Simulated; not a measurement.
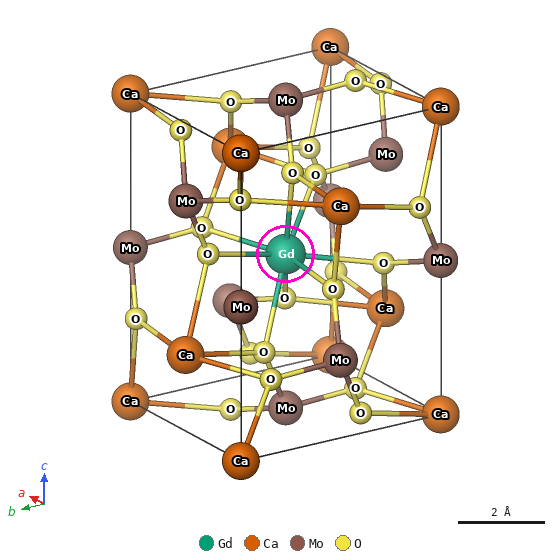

Ball-and-stick drawing of the structure, looking from a general direction. The wireframe shows the supercell. The host is CaMoO$_{4}$, in a cell of 24 sites, and the cell is neutral. A ring marks the defect's site.

**What defect is present?**

Gadolinium on a calcium site (a substitutional impurity). It is bonded to eight O at about 2.4 Å.

The atoms were relaxed in the host's cell with DFT PBEsol, scalar-relativistic, plane waves, PAW.

Run time: the PBEsol relaxation behind this took 50 s of wall time on 8 threads of Intel Xeon Platinum 8259CL (Skylake/Cascade Lake). Shared machine; development build.
